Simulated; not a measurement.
## HgTe: 7 runs along one coordinate

System: HgTe (Cmcm, 4 atoms in the cell).
Method: DFT PBE, scalar-relativistic, plane waves, PAW, no spin polarisation.

The 7 runs differ only in the geometry, by a shift of atoms along one path in a fixed cell. The shift s is measured from run 4: Hg1 moves along the Cartesian direction (0.00, −1.00, 0.00), and Hg2, Te3 and Te4 with it in fixed proportion. The structure derives from a Materials Project entry.

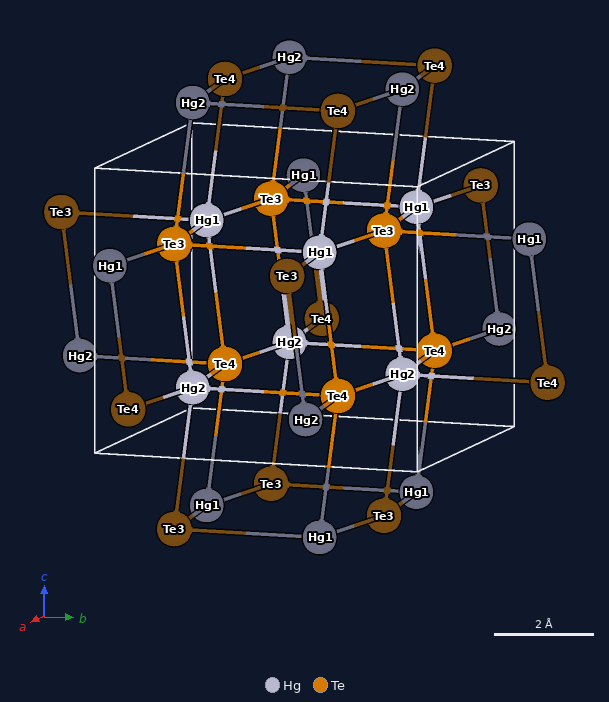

Figure 1. The structure of run 4 (ball-and-stick view of the cell 2 times as large as that of the calculation, set on its symmetry axes, seen slightly off an axis; neighbours outside the cell are drawn fainter; atoms are numbered from 1 in the order of the input).

**Input of run 4**
```yaml
crystal:
  lattice:
    - [2.9664296356, -3.4783880534, 0.0]
    - [2.9664296356, 3.4783880534, 0.0]
    - [0.0, 0.0, 5.8781767382]
  atoms:
    - { symbol: Hg, position: [0.303195577, 0.696804423, 0.75] }
    - { symbol: Hg, position: [0.696804423, 0.303195577, 0.25] }
    - { symbol: Te, position: [0.7536327767, 0.2463672233, 0.75] }
    - { symbol: Te, position: [0.2463672233, 0.7536327767, 0.25] }
basis:
  ecutwfc: 420
kpoints:
  mp_grid: { grid: [10, 10, 8] }
hamiltonian:
  xc: pbe
scf:
  occupations: { method: gaussian, width: 0.15 }
output:
  forces: true
  stress: true
  eigenvalues: true
```

Command:
```bash
dft run input.yaml --threads 2 --pin off --max-ram 5120MiB --backend cpu --events-out ev --progress --plain --runs-dir out
```

Run 2 differs from it as follows:
```diff
-    - { symbol: Hg, position: [0.303195577, 0.696804423, 0.75] }
-    - { symbol: Hg, position: [0.696804423, 0.303195577, 0.25] }
-    - { symbol: Te, position: [0.7536327767, 0.2463672233, 0.75] }
-    - { symbol: Te, position: [0.2463672233, 0.7536327767, 0.25] }
+    - { symbol: Hg, position: [0.2816338654, 0.7183661346, 0.75] }
+    - { symbol: Hg, position: [0.7183661346, 0.2816338654, 0.25] }
+    - { symbol: Te, position: [0.7407914753, 0.2592085247, 0.75] }
+    - { symbol: Te, position: [0.2592085247, 0.7407914753, 0.25] }
```

**Results, with one run withheld**

```csv
run,shift s of Hg1 (Å),"free energy per atom, from the lowest run given (meV)",pressure (GPa),force along the path (eV/Å)
1,−0.2000,15.61,0.57,0.202
2,−0.1500,?,?,?
3,−0.1000,10.02,0.51,0.236
4,0.0000,4.34,0.39,0.210
5,0.1000,0.00,0.21,0.129
6,0.3000,0.42,−0.21,−0.170
7,0.4000,6.88,−0.40,−0.346
```

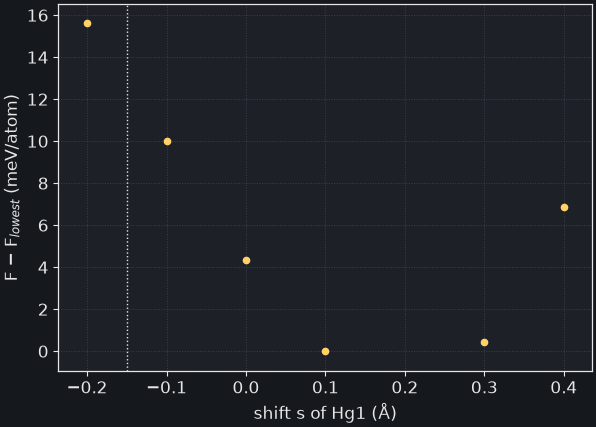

Figure 2. Free energy per atom of the runs given; the dotted line marks run 2.

What should run 2 give?

A cubic polynomial in the coordinate, fitted to the 6 runs given, misses them by at most 0.13 meV per atom. With x = s − 0.0833, it reads F = 0.69564 − 35.538 x + 114.59 x² + 188.91 x³ (meV per atom). At run 2 it gives 12.82 meV per atom, and the run itself gives 12.92. The slope of the fit gives a force −dF/ds of 0.233 eV/Å along the path (summed over the atoms that move), and the printed forces give 0.226 eV/Å. The fit has its minimum at s = 0.2030 Å.

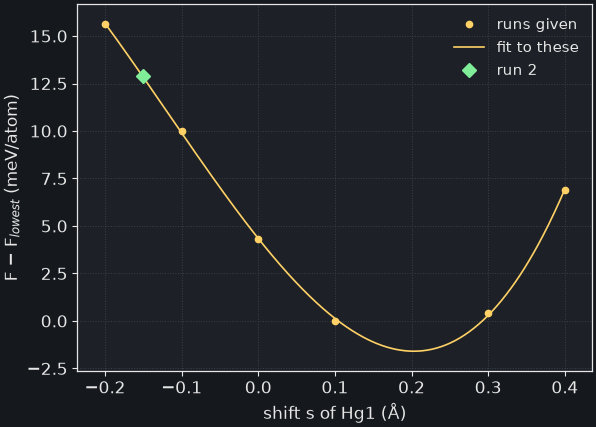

Figure 3. The fit and the withheld run.

**Output, shortened to warnings, some set-up lines, iterations and results (run 2)**
```
Basis set: ecut = 420 eV, 2385 PW (Γ), exchange–correlation on 64×64×80 points (8 copies of the dense FFT grid, shifted against one another)
Symmetry: 8 space group operations
k-points: 155 of 800
Initial density: superposition of atomic densities (neutral atoms: chi_scale 0, normalization atom), corrected by the library's trained network
[...]
SCF iter   1: F=—  HF=-41586.791311 eV  |F-HF|=—  |Δ(HF+E_count)|=         —  Δρ=9.81e-4  dr2=1.05e-3  ethr=1.77e-3  ⟨swp⟩=7.6  Hψ=27386  notcnv=0  defer=47
SCF iter   2: F=—  HF=-41586.792369 eV  |F-HF|=—  |Δ(HF+E_count)|=   1.06e-3  Δρ=4.03e-4  dr2=1.92e-4  ethr=1.46e-6  ⟨swp⟩=3.1  Hψ=15745  notcnv=0  defer=51
SCF iter   3: F=—  HF=-41586.792346 eV  |F-HF|=—  |Δ(HF+E_count)|=   2.24e-5  Δρ=1.75e-4  dr2=3.97e-5  ethr=2.66e-7  ⟨swp⟩=2.0  Hψ=11745  notcnv=0  defer=51
SCF iter   4: F=—  HF=-41586.792318 eV  |F-HF|=—  |Δ(HF+E_count)|=   2.85e-5  Δρ=6.72e-5  dr2=5.56e-6  ethr=5.51e-8  ⟨swp⟩=2.1  Hψ=10970  notcnv=0  defer=51
SCF iter   5: F=—  HF=-41586.792316 eV  |F-HF|=—  |Δ(HF+E_count)|=   1.23e-6  Δρ=2.49e-5  dr2=6.23e-7  ethr=7.72e-9  ⟨swp⟩=2.2  Hψ=9474  notcnv=0  defer=51
SCF iter   6: F=-41586.792316 eV  HF=-41586.792316 eV  |F-HF|=5.03e-8  |Δ(HF+E_count)|=   1.16e-7  Δρ=7.14e-6  dr2=7.60e-8  ethr=1.39e-10  ⟨swp⟩=10.2  Hψ=31126  notcnv=0
SCF 1 converged in 6 iterations: F = -41586.792316 eV  dr2 = 7.60e-8
SCF converged after 6 iterations
Free energy (F): -41586.792316 eV
Harris-Foulkes:  -41586.792316 eV  (|F-HF|=5.03e-8)
Internal energy: -41586.773962 eV  (E = F + TS)
E sigma→0 (E₀):  -41586.783139 eV
Entropy (-TS):   -0.018354 eV (-4.588 meV/atom)
Fermi energy:    9.957023 eV
--- Per-component energies (eV) ---
  E_band       = -1431.514338
  E_kinetic    = 1566.644917
  E_local      = -8492.791534  (includes V_loc(G=0)·N_el)
  E_nonlocal   = -475.440302
  E_hartree    = 4172.034705
  E_xc         = -688.431343
  E_vxc        = -731.532906  (∫ρ·V_xc dr)
  E_paw        = -29213.421822  (= ΣΔE_a)
  E_vpaw       = -1642.474051  (= ΣTr[D̂ρ^β])
  E_aug_tail   = 0.001477  (compensation charges beyond the density's cutoff)
  E_ewald      = -8455.370061
  E_smearing   = -0.018354  (= −TS)
  E_closure    = 0.000000  (closes the sum)
  Σ components = -41586.792316   (vs F -41586.792316, Δ=0.00e0)
--- Forces (eV/Å), atoms counted from 1 ---
  atom   1  Hg    -0.00000000    -0.07120397    -0.00000000
  atom   2  Hg     0.00000000     0.07120397     0.00000000
  atom   3  Te     0.00000000    -0.07013988    -0.00000000
  atom   4  Te    -0.00000000     0.07013988     0.00000000
  max |Σ_I F_I| component: 4.34e-19 eV/Å
--- Stress (GPa, compression-positive) ---
        0.426624       0.000000      -0.000000
        0.000000      -0.779859       0.000000
       -0.000000       0.000000       2.009839
  P = ⅓ Tr σ = 0.5522 GPa (5.522 kbar)
```

Notes: Spin–orbit coupling is left out, which matters for Hg.

Timing: 7 timed runs behind this (PBE single point; inputs of 4 atoms) needed 41 to 46 s of wall time each (median 42 s), on 2 threads of Intel Xeon at 2.5 GHz (Skylake/Cascade Lake). The hosts were shared, and the program was a development build.
